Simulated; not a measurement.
# Calculations on SnS₂

**1. Relaxation**

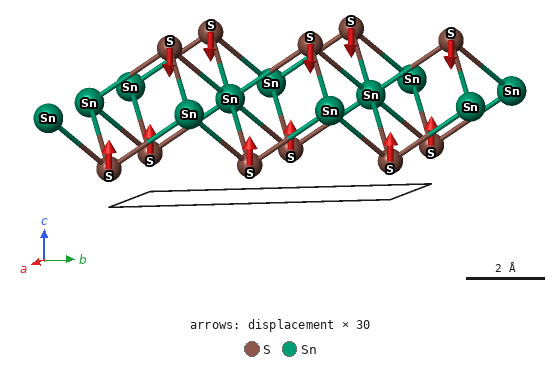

A relaxation of a slab of composition SnS$_{2}$. The starting structure is drawn; red arrows show the displacements, 30 times their true length.

A ball-and-stick model of the 1 × 2 repeat of the cell, outlined in the plane, without the vacuum, seen slightly off an axis.

Case: biaxial strain +0.020, atoms relaxed.

Method: DFT PBE+D3(BJ), scalar-relativistic, plane waves, PAW.

Input
```yaml
crystal:
  lattice:
    - [3.737942127, 0.0, 0.0]
    - [-1.8689710635, 3.2371528399, 0.0]
    - [0.0, 0.0, 31.9155374577]
  atoms:
    - { symbol: S, position: [0.0, 0.0, 0.4535123761] }
    - { symbol: Sn, position: [0.3333333333, 0.6666666667, 0.5000147053] }
    - { symbol: S, position: [0.6666666667, 0.3333333333, 0.5465163374] }
  periodic: [true, true, false]
basis:
  ecutwfc: 420
kpoints:
  mp_grid: { grid: [9, 9, 1] }
  band_path:
    path:
      - [0, 0, 0]
      - [0.5, 0, 0]
      - [0.3333333333333, 0.3333333333333, 0]
      - [0, 0, 0]
    npoints: 8
hamiltonian:
  xc: pbe
  dispersion: d3bj
scf:
  occupations: { method: gaussian, width: 0.02 }
output:
  forces: true
  stress: true
  eigenvalues: true
relax:
  adjacent_minimum: "off"
  f_tol: 0.01
  max_steps: 40
```

Launched with:
```bash
dft run input.yaml --threads 1 --pin off --max-ram 3072MiB --backend cpu --events-out ev --progress --plain --runs-dir out
```

Describe the change and its energy.

Answer. The energy falls by 6.5 meV per cell of the calculation in 2 accepted moves (3 points after the start). The largest force component goes from 0.25 to under 0.0001 eV/Å. The line search rejected the trial step at point 1 of the run, counted from 0. The largest moves relative to the layer's centre, 0.026 Å, are those of S1 and S3. S1 goes along the normal (+c). Sn stays in place. The cell doesn't change. Some distances before and after: S1–Sn2 2.619 → 2.605 Å. The run took roughly 40 core-seconds on a shared host.

**2. Relaxation**

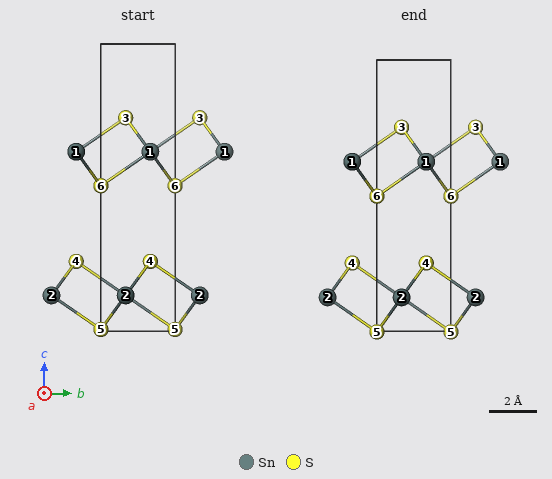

The structure of a crystal of SnS₂ (set up in P6_3mc) before (left) and after (right) a relaxation, at one scale.

A ball-and-stick model of the cell of the calculation, seen along the a axis.

The calculation used DFT PBE+D3(BJ), scalar-relativistic, plane waves, PAW.

Input file:
```yaml
crystal:
  lattice:
    - [3.6758468805, 0.0, 0.0]
    - [-1.8379234402, 3.1833767789, 0.0]
    - [0.0, 0.0, 12.33894862]
  atoms:
    - { symbol: Sn, position: [0.33333333, 0.66666667, 0.62501007] }
    - { symbol: Sn, position: [0.66666667, 0.33333333, 0.12501007] }
    - { symbol: S, position: [0.66666667, 0.33333333, 0.74340412] }
    - { symbol: S, position: [0.33333333, 0.66666667, 0.24340412] }
    - { symbol: S, position: [0.0, 0.0, 0.00658781] }
    - { symbol: S, position: [0.0, 0.0, 0.50658781] }
basis:
  ecutwfc: 420
kpoints:
  mp_grid: { grid: [9, 9, 4] }
hamiltonian:
  xc: pbe
  dispersion: d3bj
scf:
  occupations: { method: gaussian, width: 0.02 }
output:
  forces: true
  stress: true
  eigenvalues: true
relax:
  adjacent_minimum: "off"
  f_tol: 0.005
  max_steps: 80
  cell: { stress_tol: 0.05 }
```

Command:
```bash
dft run input.yaml --threads 1 --pin off --max-ram 3072MiB --backend cpu --events-out ev --progress --plain --runs-dir out
```

### Summarise the run.

Over 4 accepted moves (6 points after the start) the energy falls by 7.6 meV per atom. Largest force component: 0.24 eV/Å at the start, 0.00091 eV/Å at the end. The pressure goes from 0.06 to −0.01 GPa. The line search rejected the trial step at point 1 of the run, counted from 0. The SCF was repeated once at an unchanged geometry on a basis and grid sized afresh for the cell, which shifted the energy by 0.3 meV per atom at most. The largest moves relative to the cell, 0.100 Å, are those of S3, S4, S5 and S6. S5 goes along −c. Largest moves by element: S 0.100 Å, Sn 0.001 Å. The volume changes by −5.9 %, with a = b 3.676 → 3.669 Å (−0.2 %), c 12.339 → 11.652 Å (−5.6 %). Some distances before and after: Sn1–S3 2.576 → 2.582 Å. The run took roughly 2.8 core-minutes on a shared host.

**3. A change**

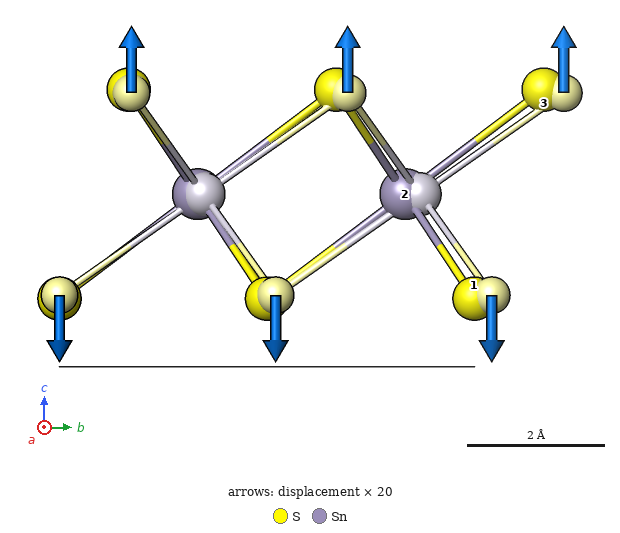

A slab of composition SnS2 (cut from the P6_3mc phase), drawn pale, and a changed version of it, drawn solid. The blue arrows show how the atoms are displaced (without the part that the change of the cell carries along), magnified 20 times. A ball-and-stick model of the 2 × 2 repeat of the cell, outlined in the plane, without the vacuum, seen along the a axis.

Method: DFT PBE+D3(BJ), scalar-relativistic, plane waves, PAW. Set-up: plane-wave cutoff 420 eV; k-point mesh 9 × 9 × 1; occupations gaussian; smearing width 0.02 eV; no spin polarisation.

What was done to the structure, and with what result?

Answer. The sheet is strained in its plane (biaxially) by −4.0 %. The atoms are relaxed. The energy rises by 38.8 meV per atom. In the plane the drawn cell goes a 7.329 → 7.036 Å (−4.0 %), b 7.329 → 7.036 Å (−4.0 %). The largest moves relative to the cell and the layer's centre, 0.050 Å, are those of S1 and S3. S3 goes along the normal (+c). Sn stays in place. Some distances before and after: S–Sn 2.584 → 2.545 Å. The space group stays P-3m1 (No. 164).

Hardware used for the timed run behind this: one thread (processor not recorded). The program was a development build.
